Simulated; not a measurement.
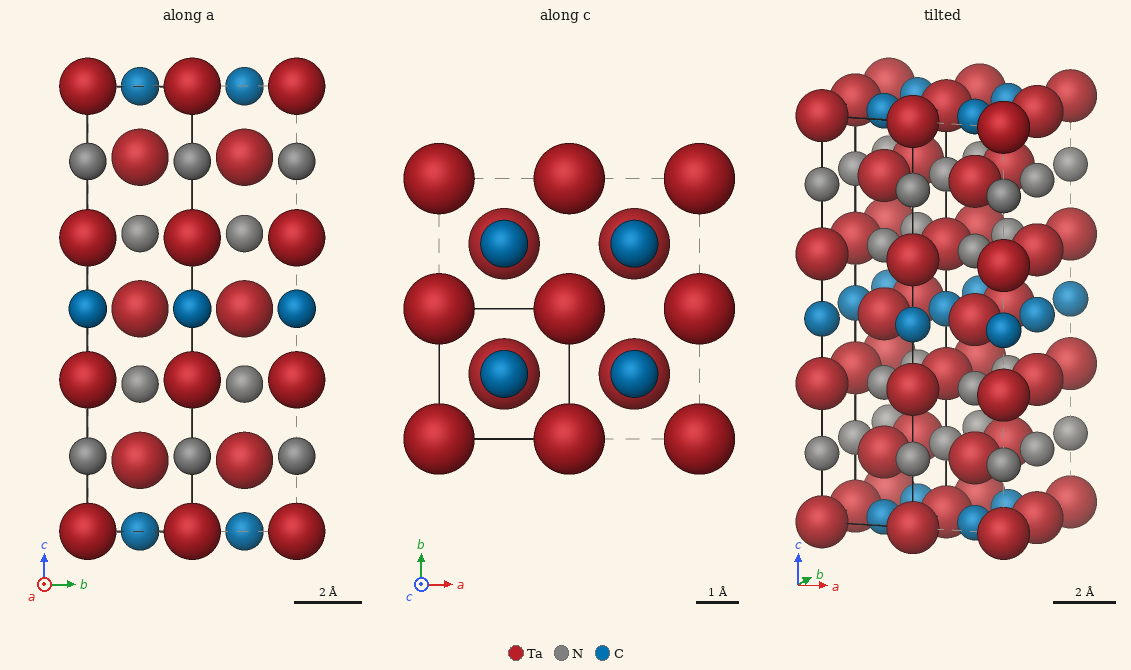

Structure drawing (spheres-only), viewed along the a axis, along the c axis and slightly off an axis. The solid frame is a single conventional unit cell within a 2×2×1 block. Cell: a = 3.137 Å, b = 3.137 Å, c = 13.370 Å, α = 90.00°, β = 90.00°, γ = 90.00°.

What structure is drawn here?

Chemical formula Ta3CN2. The symmetry is that of I4/mmm (No. 139), on a body-centred tetragonal lattice. In the cell are 6 Ta, 2 C, 4 N, which makes 2 formula units.

The initial geometry was a structure based on an entry of the Crystallography Open Database. The picture shows the end point of a geometry optimisation with the program, DFT PBE, scalar-relativistic, plane waves, PAW.

Timing: the PBE cell relaxation behind this (6 atoms in its input) took 93 s (wall time) on 2 threads of Arm Neoverse V1, with a peak memory of 0.56 GiB. The host was shared, and the program was a development build.
